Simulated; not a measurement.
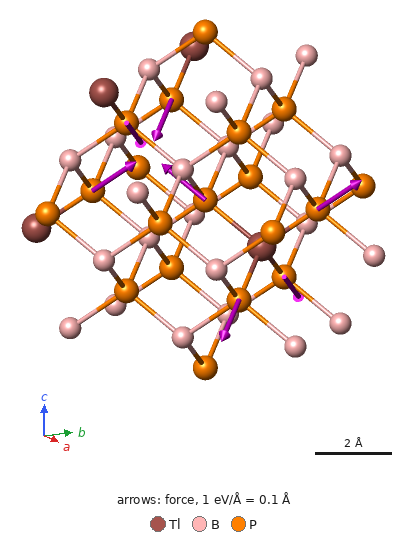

Starting geometry of a defect cell of composition TlB$_{7}$P$_{8}$ with the computed forces as purple arrows. Style: ball-and-stick. Shown: the atoms within 5.0 Å of the atom that moves most (axes of the conventional cell (4 times the calculation's cell) (origin shifted)), slightly off an axis. Lengths and directions refer to the drawn axes.

Case: Tl on a B site (a), charge +0, atoms relaxed at the host's cell.

Theory: DFT PBE, scalar-relativistic, plane waves, PAW.

Input file:
```yaml
crystal:
  lattice:
    - [0.0, 4.5481928018, -4.5481928018]
    - [4.5481928018, 4.5481928018, 0.0]
    - [4.5481928018, 0.0, -4.5481928018]
  atoms:
    - { symbol: Tl, position: [0.5, 0.5, 0.0] }
    - { symbol: B, position: [0.5, 0.0, 0.0] }
    - { symbol: B, position: [1.0, 0.5, 0.0] }
    - { symbol: B, position: [1.0, 0.0, 0.0] }
    - { symbol: B, position: [0.5, 0.5, 0.5] }
    - { symbol: B, position: [0.5, 0.0, 0.5] }
    - { symbol: B, position: [1.0, 0.5, 0.5] }
    - { symbol: B, position: [1.0, 0.0, 0.5] }
    - { symbol: P, position: [0.375, 0.375, 0.375] }
    - { symbol: P, position: [0.375, 0.875, 0.375] }
    - { symbol: P, position: [0.875, 0.375, 0.375] }
    - { symbol: P, position: [0.875, 0.875, 0.375] }
    - { symbol: P, position: [0.375, 0.375, 0.875] }
    - { symbol: P, position: [0.375, 0.875, 0.875] }
    - { symbol: P, position: [0.875, 0.375, 0.875] }
    - { symbol: P, position: [0.875, 0.875, 0.875] }
  host:
    lattice:
      - [0.0, 2.2740964009, 2.2740964009]
      - [2.2740964009, 0.0, 2.2740964009]
      - [2.2740964009, 2.2740964009, 0.0]
    atoms:
      - { symbol: B, position: [0.0, 0.0, 0.0] }
      - { symbol: P, position: [0.25, 0.25, 0.25] }
basis:
  ecutwfc: 420
  xc_grid: 2
kpoints:
  mp_grid: { grid: [3, 3, 3], shift: [0.0, 0.0, 0.0] }
hamiltonian:
  xc: pbe
scf:
  occupations: { method: gaussian, width: 0.01 }
output:
  forces: true
  stress: false
  eigenvalues: true
  charged_corrections:
    defect_position: [0.5, 0.5, 0.0]
    epsilon: [[9.2563, 0.0, 0.0], [0.0, 9.2563, 0.0], [0.0, 0.0, 9.2563]]
  write_density: true
  write_potential: true
  elf: true
  volumetric_format: npy
relax:
  adjacent_minimum: "off"
  f_tol: 0.025
  max_steps: 45
```

Command:
```bash
dft run input.yaml --threads 4 --pin off --max-ram 8192MiB --backend cpu --events-out ev --progress --plain --runs-dir out
```

Question: Is this structure relaxed? If not, where do the atoms go?

Answer: It isn't relaxed: the largest force vector, on P atoms, is 15.43 eV/Å. The atoms end up moving mostly along the starting forces (cosine between the two patterns 1.00). The largest moves, 0.27 Å, are those of P9, P13, P14 and P15. P13 goes along [−1 −1 1]. B and Tl stay in place. The cell doesn't change. Near-neighbour distances that change, for instance: P13–P14 3.216 → 2.774 Å, Tl1–P13 1.969 → 2.240 Å, B2–P13 1.969 → 1.897 Å, B8–P10 1.969 → 1.961 Å. Among the angles between lasting bonds that change: P9–B5–P13 109.5° → 94.0°, Tl1–P14–B2 109.5° → 101.7°, B2–P14–B4 109.5° → 116.0°. The energy falls by 7.281 eV per cell of the calculation in 5 geometry steps. Largest force component: 8.9 eV/Å at the start, 0.009 eV/Å at the end.

Limits of the set-up: the periodic images lie only 6.4 Å apart, so the values are limited by the cell's size.

Cost: the PBE relaxation behind this (16 atoms in its input) took 4.8 s on 4 threads of Intel Xeon 6975P-C (Granite Rapids), with a peak memory of 0.58 GiB. The machine was shared with other jobs. The program was a development build.
